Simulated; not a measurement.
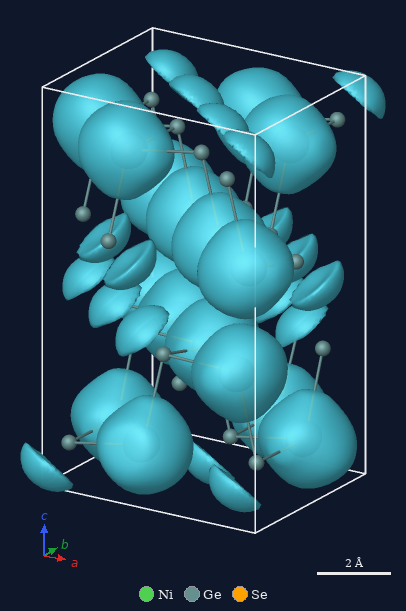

The picture shows: NiGe15Se16 (cell with a defect). Isosurface of the ELF at 0.6 (cyan), seen slightly off an axis. Only the valence region is drawn (cores and ρ < 0.01 e/Å³ removed). Sticks mark near contacts.

Spin-polarised.

The calculation used DFT PBE, scalar-relativistic, plane waves, PAW.

Core electrons are frozen (PAW), and the valence fields are smoothed inside the atomic spheres.

```
Ni Ge Se
1.0
     0.00000    7.75943    4.53425
     0.00000   -7.75943    4.53425
    11.19414    0.00000    0.00000
Ni Ge Se
1 15 16
Direct
  0.41835 0.79329 0.16785
  0.12679 0.00004 0.12281
  0.62506 0.50170 0.12282
  0.87600 0.25094 0.12445
  0.87009 0.99658 0.87420
  0.62168 0.24505 0.87420
  0.12436 0.75109 0.87172
  0.37615 0.49931 0.87173
  0.75480 0.87812 0.37023
  0.50318 0.12972 0.37023
  0.99557 0.62250 0.37047
  0.24757 0.37054 0.37048
  0.49904 0.87398 0.62494
  0.24783 0.12308 0.62483
  0.74812 0.62273 0.62480
  0.99866 0.37359 0.62567
  0.55478 0.92972 0.85260
  0.30792 0.18251 0.85210
  0.80755 0.68283 0.85207
  0.05985 0.43479 0.85204
  0.68713 0.81618 0.14466
  0.44127 0.06209 0.14465
  0.94112 0.56612 0.14416
  0.19119 0.31608 0.14417
  0.93298 0.05830 0.64659
  0.68335 0.30789 0.64658
  0.18262 0.80799 0.64476
  0.43304 0.55755 0.64475
  0.30679 0.68175 0.35410
  0.06924 0.94092 0.35009
  0.56598 0.44417 0.35011
  0.81902 0.19396 0.35173
```

Question: Where are the electrons localised?

Answer: The surface consists of 16 regions on Se in which the atom's valence shell and bonds are merged and 15 lobes on Ge, pointing away from the bonds (non-bonding electrons), counted in one cell of 32 atoms. Regions shared between cells count once. Profiles from the grid: Ni–Se (2.32 Å): the ELF is about 0.55 at the midpoint. Ge–Se (2.58 Å): the ELF is about 0.70 at the midpoint.

Question: Does the calculation make it a metal, or give it a gap?

Answer: It is gapped, with a Kohn–Sham gap of 0.30 eV on the k-point mesh (the band edges may lie off the mesh, which would make the gap smaller).

Run time: the PBE relaxation behind this (32 atoms in its input) took 22 min (wall time) on 4 threads of Arm Neoverse V1, with a peak memory of 4.7 GiB. Command: `dft run input.yaml --threads 4 --pin off --max-ram 10240MiB --backend cpu --events-out ev --progress --plain --runs-dir out`. The host was shared with other jobs. The program was a development build.
